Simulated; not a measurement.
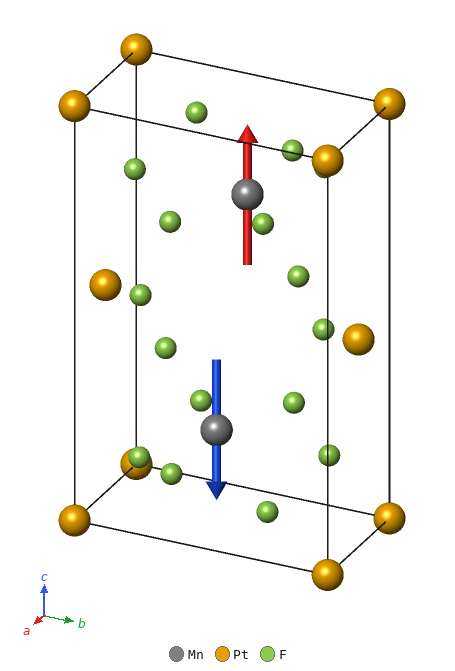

Spheres-only representation of a periodic structure, projected slightly off an axis. The parallelepiped is the cell (the run's own, in a reduced setting). Arrows are the site magnetic moments above 0.25 μB (those induced on non-metal atoms are left out); longer means larger, and red and blue are up and down (without spin-orbit coupling the axis itself is arbitrary).

This is the lowest state found for MnPtF6. Computational set-up: DFT, PAW plane waves, PBE+U, a 420 eV plane-wave basis, k-points about 0.37 Å⁻¹ apart, Fermi-Dirac smearing of 0.072 eV, U_eff = 1.66 eV on Mn d, collinear spins.

What order do the moments form, and how large are they?

Antiferromagnetic (within this cell). Site moments: 1 Mn +4.1 μB and 1 Mn −4.1 μB. The net spin moment of the whole cell is 0.0 μB.

The structure is a structure as deposited in the Crystallography Open Database, scaled to 102.4 % of the listed volume; no relaxation was done. A calculation with the program used it as input.

At this level of theory the cell isn't at rest (compressed, at 11 GPa and force components up to 1.0 eV/Å), so its distances can differ from those at equilibrium, the more so the softer the solid, and its magnetic state may change on relaxation.

Timing: the run behind this (16 atoms in its input) took 2.7 min of wall time on 2 threads (processor not recorded). The program was a development build.
